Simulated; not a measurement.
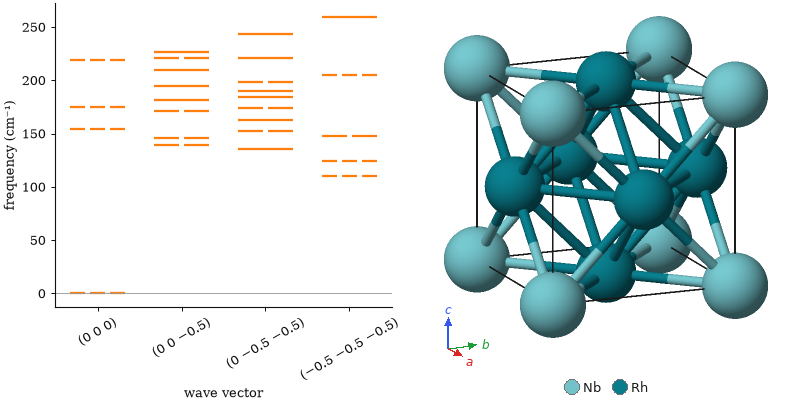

Caption: Phonon frequencies at several wave vectors (in fractions of the reciprocal vectors of the given cell) for NbRh₃, space group Pm-3m (No. 221). Imaginary frequencies are drawn as negative. The cell is drawn beside the plot.

No frequency is imaginary, so the structure is stable to these displacements at the wave vectors computed. The highest mode among the wave vectors computed lies at 259.2 cm⁻¹, at (−0.5 −0.5 −0.5).

How it was computed, with an electronic-structure code: harmonic phonon frequencies at the irreducible points of a q mesh with atoms at rest in the given cell, q in fractions of the reciprocal cell vectors, no long-range term at q = 0, imaginary frequencies are negative, the first points where there are many; plane waves with PAW datasets. Level: PBEsol, no spin polarisation.

```
       setting            value
   wave cutoff           420 eV
        k mesh         12×12×12
   occupations      Fermi–Dirac
smearing width          0.15 eV
      pressure            0 GPa
 phonon method  linear response
        q mesh            2×2×2
```

Starting cell:
```yaml
crystal:
  lattice:
    - [3.84714, 0.00000, 0.00000]
    - [0.00000, 3.84714, 0.00000]
    - [0.00000, 0.00000, 3.84714]
  atoms:
    - { symbol: Nb, position: [0.00000, 0.00000, 0.00000] }
    - { symbol: Rh, position: [0.00000, 0.50000, 0.50000] }
    - { symbol: Rh, position: [0.50000, 0.00000, 0.50000] }
    - { symbol: Rh, position: [0.50000, 0.50000, 0.00000] }
```

Limits of the calculation: levels loosely converged; metal sensitive to the k mesh.

Time and hardware: the PBEsol phonon run behind this needed 15 min (wall time) on 2 threads (processor not recorded). The program was a development build.
